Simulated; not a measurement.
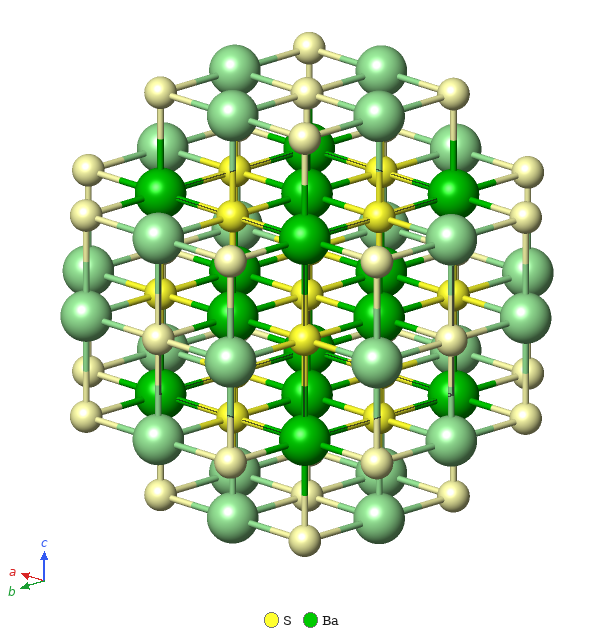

A ball-and-stick rendering, viewed from a general direction. The drawn cell (a repeat of the simulation cell) is drawn as a box. Every bond is drawn to its end, so some atoms lie outside the box, in fainter colours. Cell: a = 6.260 Å, b = 6.260 Å, c = 6.388 Å, α = 90.00°, β = 90.00°, γ = 90.00°.

Explain the picture.

- The solid is BaS.
- Strictly the space group is I4/mmm (No. 139, within 0.01 Å). It is a distorted form of a face-centred cubic structure, space group Fm-3m (No. 225) within 0.25 Å: rock salt (NaCl type).
- The cell comprises 4 formula units: 4 Ba, 4 S.
- Around each S lie six Ba in an octahedral arrangement at about 3.1 to 3.2 Å. The Ba atoms are each bonded to six S in an octahedral arrangement at about 3.1 to 3.2 Å.
- The bonds build a three-dimensional framework.

Provenance: a structure as deposited in the Crystallography Open Database. The cell was then strained or its atoms displaced on purpose. It was run through an electronic-structure code as a DFT input.

Run time: the run behind this (2 atoms in its input) needed 6.6 s (wall time) on one thread of Intel Xeon Platinum 8488C (Sapphire Rapids), with a peak memory of 0.51 GiB. The host was shared with other jobs. The program was a development build.
